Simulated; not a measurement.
Structure data:

```cif
data_structure
_symmetry_space_group_name_H-M 'F m -3 m'
_symmetry_Int_Tables_number 225
_cell_length_a 5.2500
_cell_length_b 5.2500
_cell_length_c 5.2500
_cell_angle_alpha 90.000
_cell_angle_beta 90.000
_cell_angle_gamma 90.000
_cell_volume 144.70
loop_
_atom_site_label
_atom_site_type_symbol
_atom_site_symmetry_multiplicity
_atom_site_Wyckoff_symbol
_atom_site_fract_x
_atom_site_fract_y
_atom_site_fract_z
_atom_site_occupancy
Zr1 Zr 4 a 0.00000 0.00000 0.00000 1
S1 S 4 b 0.50000 0.00000 0.00000 1
```

Describe what this structure looks like.

Answer. The formula is ZrS. It takes space group Fm-3m (No. 225) on a face-centred cubic lattice. Among the common structure types it is rock salt (NaCl type). In the cell are 4 Zr, 4 S, which makes 4 formula units. Each Zr atom is coordinated by six S in an octahedral arrangement at 2.62 Å. Each S atom is coordinated by six Zr in an octahedral arrangement at 2.62 Å. Some metal-metal contacts may not be counted. The bonds build a three-dimensional framework.

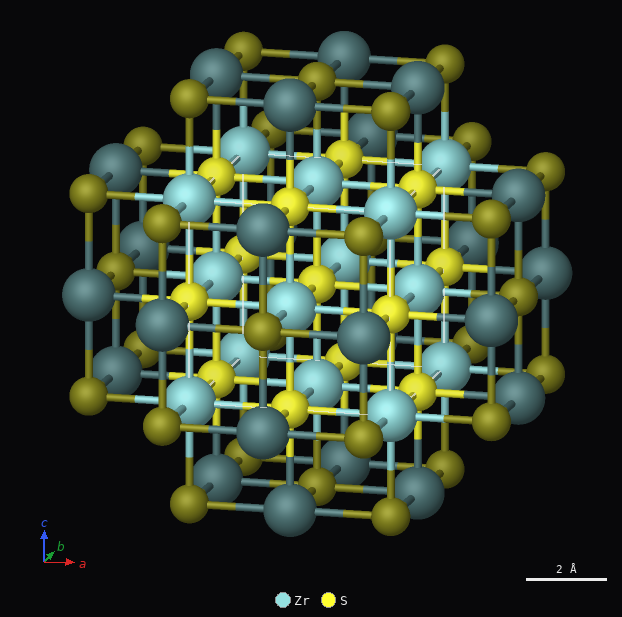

Shown here is a ball-and-stick view of the crystal, taken slightly off an axis. The conventional unit cell is outlined; an atom on or near a face, edge or corner is repeated at each equivalent position. Atoms of adjacent cells appear where they bond to atoms in the box, in fainter colours. Colours: zirconium light teal, sulfur yellow.

The model was built from a structure as deposited in the Crystallography Open Database. Earlier steps of the study may have refined or changed the cell and positions. It went into a calculation with the program.

The PBE single point behind this (8 atoms in its input) took 4.7 s of wall time on one thread of Arm Neoverse V2, with a peak memory of 0.36 GiB. Command: `dft run input.yaml --threads 1 --pin off --max-ram 2560MiB --backend cpu --events-out ev --progress --plain --runs-dir out`. The host was shared, so the time is rough. The program was a development build.
